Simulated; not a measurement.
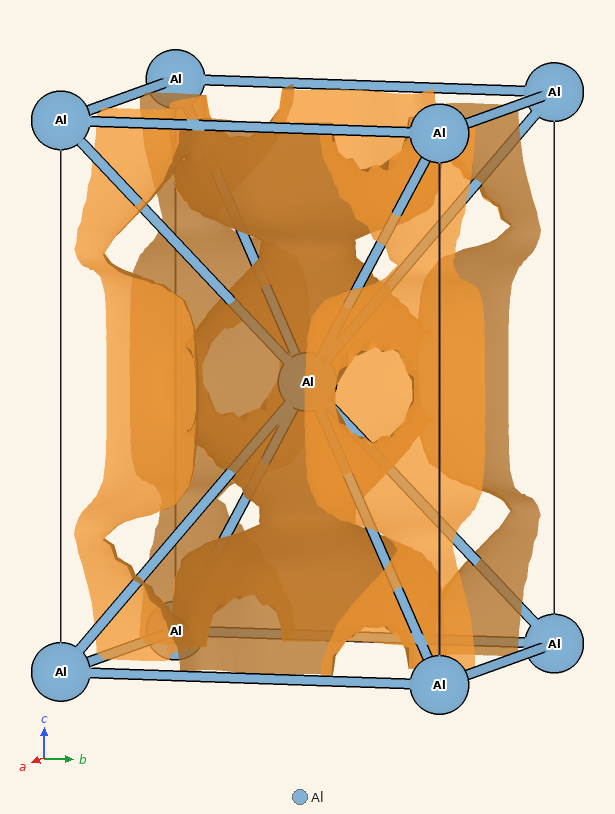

Al. Isosurface of the ELF at 0.55 (orange), seen slightly off an axis. Only the valence region is drawn (cores and ρ < 0.01 e/Å³ removed). Sticks mark near contacts.

Space group Immm.

Theory: Kohn-Sham DFT of a periodic cell, PBE, built-in PAW.

Core electrons are frozen (PAW), and the valence fields are smoothed inside the atomic spheres.

```
Al
1.0
     2.00456    2.00456    0.00000
    -2.04505    2.04505    0.00000
     0.00000    0.00000    4.04961
Al
2
Direct
  0.00000 0.00000 0.00000
  0.50000 0.50000 0.50000
```

Identify the bonds, lone pairs and shells in this picture.

The surface consists of one network that runs through the whole crystal, counted in one cell of 2 atoms. Any copies at cell faces, edges or corners count once. There are no localised bonds or lone pairs at this value.

Values along some short contacts:
Al–Al (2.83 Å): the ELF peaks at about 0.65 between the atoms. Al–Al (2.89 Å): the ELF peaks at about 0.60 between the atoms.

The PBE single point behind this needed 0.91 s on 2 threads of Arm Neoverse V1, with a peak memory of 0.26 GiB. The command was `dft run input.yaml --threads 2 --pin off --max-ram 5632MiB --backend cpu --events-out ev --progress --plain --runs-dir out`. The host was shared, so the time is rough. The program was a development build.
